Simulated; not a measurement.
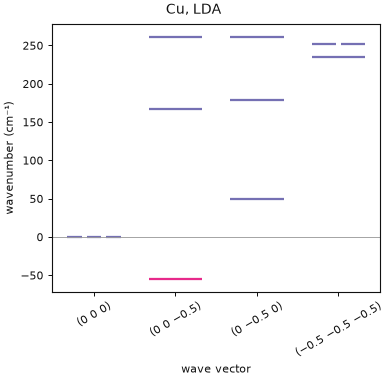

Figure. Phonon frequencies at several wave vectors (in fractions of the reciprocal vectors of the given cell) for Cu, space group I4/mmm (No. 139). Imaginary frequencies are drawn as negative.

One mode is imaginary at (0 0 −0.5), the softest at 55.6i cm⁻¹, so the structure is dynamically unstable. The highest mode among the wave vectors computed lies at 261.5 cm⁻¹, at (0 0 −0.5).

Computed with an electronic-structure code: harmonic phonon frequencies at the irreducible points of a q mesh with atoms at rest in the given cell, q in fractions of the reciprocal cell vectors, no long-range term at q = 0, imaginary frequencies are negative, the first points where there are many; plane waves with PAW datasets. Level: LDA, no spin polarisation.

wave cutoff 420 eV; k mesh 24×24×24; occupations Fermi–Dirac; smearing width 0.15 eV; volume relative to the relaxed cell 1.02; phonon method linear response; q mesh 2×2×2.

The given structure:
```
CELL_PARAMETERS angstrom
-1.44040 1.44040 1.34438
1.44040 -1.44040 1.34438
1.44040 1.44040 -1.34438
ATOMIC_POSITIONS crystal
Cu 0.00000 0.00000 0.00000
```

Limits of the calculation: levels loosely converged; metal sensitive to the k mesh; vibrations at or below zero.

The LDA phonon run behind this needed 4.6 min (wall time) on one thread of Intel Xeon Platinum 8488C (Sapphire Rapids), with a peak memory of 1.8 GiB. The command was `dft run input.yaml --threads 1 --pin off --max-ram 3072MiB --backend cpu --events-out ev --progress --plain --runs-dir out`. The host was shared, and the program was a development build.
